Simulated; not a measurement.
Given this structure:

```yaml
crystal:
  lattice:
    - [6.02661, 0.00000, 0.00000]
    - [0.00000, 6.02661, 0.00000]
    - [0.00000, 0.00000, 6.02661]
  atoms:
    - { symbol: In, position: [0.00000, 0.00000, 0.00000] }
    - { symbol: As, position: [0.25000, 0.25000, 0.25000] }
    - { symbol: In, position: [0.00000, 0.50000, 0.50000] }
    - { symbol: As, position: [0.25000, 0.75000, 0.75000] }
    - { symbol: In, position: [0.50000, 0.00000, 0.50000] }
    - { symbol: As, position: [0.75000, 0.25000, 0.75000] }
    - { symbol: In, position: [0.50000, 0.50000, 0.00000] }
    - { symbol: As, position: [0.75000, 0.75000, 0.25000] }
```

Q: Summarise the structure in words.

A: Its composition is InAs. The symmetry is that of F-43m (No. 216), on a face-centred cubic lattice. It belongs to the family called zinc blende (sphalerite type). In the cell are 4 In, 4 As, which makes 4 formula units. Each In atom has four As in a tetrahedral arrangement at 2.61 Å around it. Each As atom has four In in a tetrahedral arrangement at 2.61 Å around it. The bonds build a three-dimensional framework.

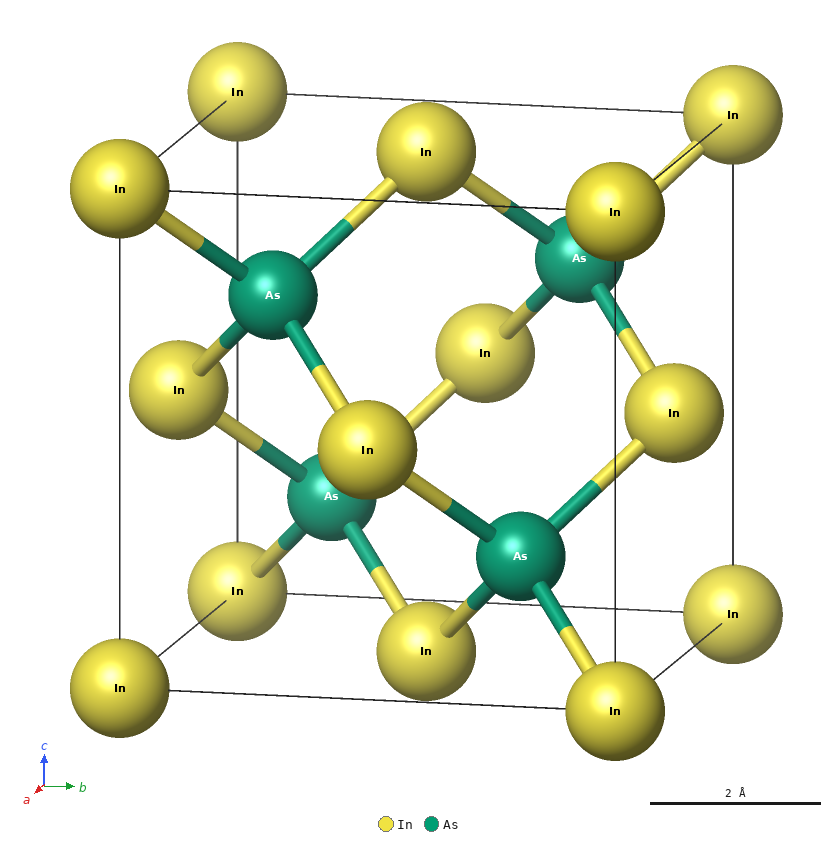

The crystal in a ball-and-stick representation, seen slightly off an axis. The lines enclose the conventional unit cell; boundary atoms appear with their images. Colours: indium yellow, arsenic teal.

Origin of the cell: a structure as deposited in the Crystallography Open Database. The final geometry of a relaxation with DFT LDA, scalar-relativistic, plane waves, PAW is shown.

Timing: a run of the LDA cell relaxation behind this (2 atoms in its input) took 42 s of wall time on one thread of AMD EPYC (Zen 3), with a peak memory of 0.42 GiB. Command: `dft run input.yaml --threads 1 --pin off --max-ram 3072MiB --backend cpu --events-out ev --progress --plain --runs-dir out`. The host was shared with other jobs. The program was a development build.
